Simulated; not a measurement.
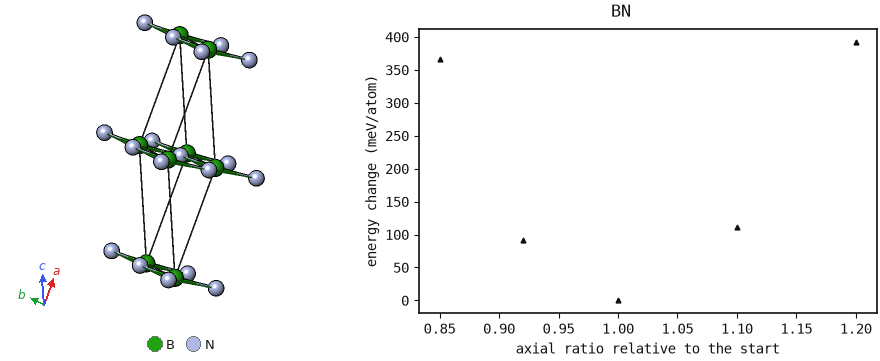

The figure shows the energy change against relative axial ratio for BN, space group Fmm2 (No. 42). The cell is drawn beside the plot.

The given structure:
```
CELL_PARAMETERS angstrom
0.00000 3.49532 2.16609
1.25163 0.00000 2.16609
1.25163 3.49532 0.00000
ATOMIC_POSITIONS crystal
B 0.00005 0.00005 0.99995
N 0.66665 0.66665 0.33335
```

Computed with an electronic-structure code: deformation of a crystal at fixed volume, lengths along the axis scaled against those across it, fractional coordinates fixed, by plane-wave density functional theory with PAW datasets, free energies less that of the undisturbed cell, pressure positive in compression; scalar-relativistic. Level: r2SCAN, no spin polarisation.

wave cutoff 500 eV; k mesh 12×12×12; occupations Gaussian; smearing width 0.05 eV; k shift (0, 0, 0) (mesh steps); start as given; path axial; axis direction (0, 0, 1) (Cartesian unit vector).

From this curve and the settings, what does the calculation give for the pressure and gap on the k mesh at the same points?

The pressure falls from 25.9 GPa at relative axial ratio 0.85 to −13.9 GPa at 1.20, and changes sign near 1.00. The gap on the k mesh stays open and runs from 4.503 eV at relative axial ratio 0.85 to 3.025 eV at 1.20, with its largest value, 4.745 eV, at 0.92.

| axial ratio relative to the start | pressure (GPa) | gap on the k mesh (eV) |
| --- | --- | --- |
| 0.85 | 25.9 | 4.503 |
| 0.92 | 11.0 | 4.745 |
| 1.00 | −0.5 | 4.325 |
| 1.10 | −9.3 | 3.650 |
| 1.20 | −13.9 | 3.025 |

Note: reference crystal is not relaxed; the atomic fractions, and in a volume scan the shape, are frozen while scaling, which makes layered, chain and framework solids too stiff.

Timing: 5 of the runs behind this (r2SCAN single point; inputs of 2 atoms) needed 5.5 to 8.6 s of wall time each (median 6.2 s), on one thread of Intel Xeon 6975P-C (Granite Rapids). Launch command: `dft run input.yaml --threads 1 --pin off --max-ram 2560MiB --backend cpu --events-out ev --progress --plain --runs-dir out`. The hosts were shared, so the times are rough. The program was a development build.
